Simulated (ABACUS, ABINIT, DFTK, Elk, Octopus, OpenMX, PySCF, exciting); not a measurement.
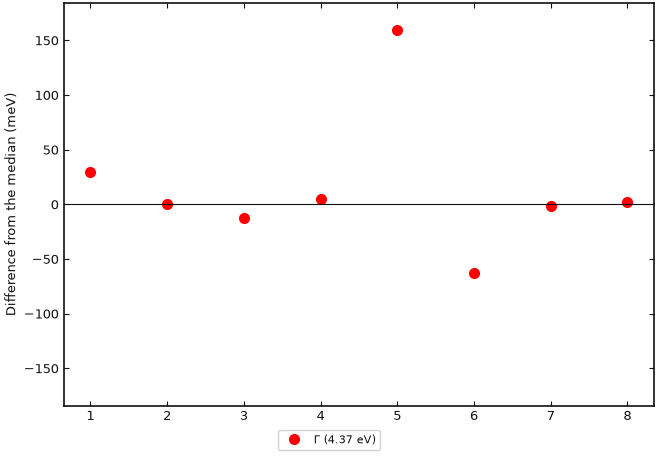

Lowest conduction level at Γ, counted from the valence-band top at Γ, for rocksalt RbBr, space group Fm-3m (No. 225), 2 atoms in the primitive cell; cubic a = 6.854 Å. Eight programs ran PBE (no spin polarisation, no spin-orbit coupling) on the same cell and 7×7×7 k mesh. The plot shows each result less the median of the plane-wave, real-space and all-electron runs, which the legend gives.

Q: The programs are ABACUS LCAO, ABINIT, DFTK, Elk, Octopus, OpenMX, PySCF and exciting. Which number lies farthest out, and which program is it likely to be?

A: Number 5, off by +160 meV at Γ; it is ABACUS LCAO (local basis). The numbers: 1 PySCF; 2 Octopus; 3 ABINIT; 4 exciting; 5 ABACUS LCAO; 6 OpenMX; 7 DFTK; 8 Elk.

The plane-wave, real-space and all-electron programs (exciting, Elk, ABINIT, DFTK and Octopus) agree within 17 meV at this point. OpenMX departs by −63 meV (at Γ), PySCF departs by +30 meV (at Γ) and ABACUS LCAO departs by +160 meV (at Γ).

```
    program             kind  valence electrons  Γ (eV)
      PySCF      local basis                 16   4.395
    Octopus  real-space grid                 16   4.365
     ABINIT      plane waves                 16   4.353
   exciting     all-electron                  –   4.370
ABACUS LCAO      local basis                 16   4.525
     OpenMX      local basis                 16   4.302
       DFTK      plane waves                 16   4.364
        Elk     all-electron                  –   4.367
```

Settings. DZVP-MOLOPT-SR/GTH-PBE (potentials made for PBE), 7×7×7 k mesh in the self-consistent step, Fermi-Dirac smearing of 0.05 eV (PySCF). pseudodojo_pbe (PseudoDojo 0.5, PBE), Fermi-Dirac smearing of 0.05 eV (Octopus 16.4). JTH PAW PBE v2.0, 435 eV cutoff, Fermi-Dirac smearing of 0.05 eV (ABINIT 10.8.3 (patched build)). all-electron LAPW+lo, shipped species files, valence relativity iora*, Gaussian smearing of 0.05 eV (exciting sodium). PseudoDojo NC SR 0.4.1 PBE standard, DZP LCAO (the cutoffs set its grid) basis, Fermi-Dirac smearing of 0.05 eV (ABACUS 3.10.1). OpenMX 2013 PBE set, Rb11.0-s3p2d2, Br7.0-s3p2d2, grid cutoff 300 Ry, Fermi-Dirac smearing of 0.05 eV (OpenMX 3.8.5). dojo.nc.sr.pbe.v0_4_1.standard.upf (PBE), 789 eV cutoff, Fermi-Dirac smearing of 0.05 eV (DFTK 0.8.2). all-electron APW+lo, Fermi-Dirac smearing of 0.05 eV (Elk).

Spin-orbit coupling is left out, which matters for Br. LDA, GGA and most meta-GGA functionals understate gaps. OpenMX, PySCF and ABACUS LCAO: the basis of atomic orbitals isn't converged, which shifts gaps and empty levels. ABACUS LCAO: the atomic orbitals were generated for these runs and aren't a published set.

Timing: PySCF, 4.9 min on 4 threads. Each time covers all that its run computed. The hosts were shared, so the times are rough.
